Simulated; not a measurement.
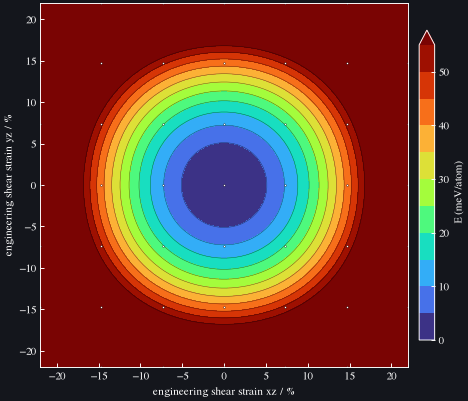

Ba (Fm-3m, No. 225; 1 atom in the cell). The energy is mapped over two homogeneous strains (x, y and z along the cube axes). Coordinates scanned: (1) engineering shear strain xz; (2) engineering shear strain yz. Nothing is relaxed (symmetry fixes all fractional coordinates). The scan uses a 7 × 7 grid; 10 points were computed and 39 follow by symmetry. Points are written as (first, second). All energies are given in meV/atom relative to the lowest grid point. Theory: DFT PBEsol, scalar-relativistic, plane waves, PAW. Settings: cutoff 420 eV, k-mesh 12×12×12, gaussian smearing 0.15 eV, no spin polarisation.

In the figure: filled contours, dots at the grid points, one colour for all values above the top of the scale. Between grid points the surface is interpolated.

**Where is the minimum, and how stiff is the crystal against these two strains (in GPa)?**

The interpolated minimum is at 0.0 % and 0.0 %. Divided by the cell volume of 58.5 Å³, the second derivatives of the energy there are about 10 GPa along the first strain and 10 GPa along the second, with a cross term of about 0 GPa (clamped ions). Round the minimum the contours are nearly round: the two directions are equally stiff and uncoupled.

The run behind this took 4.9 min on one thread of Arm Neoverse N1. Command: `dft run input.yaml --threads 1 --pin off --max-ram 2048MiB --backend cpu --events-out ev --progress --plain --runs-dir out`. The host was shared with other jobs. The program was a development build.
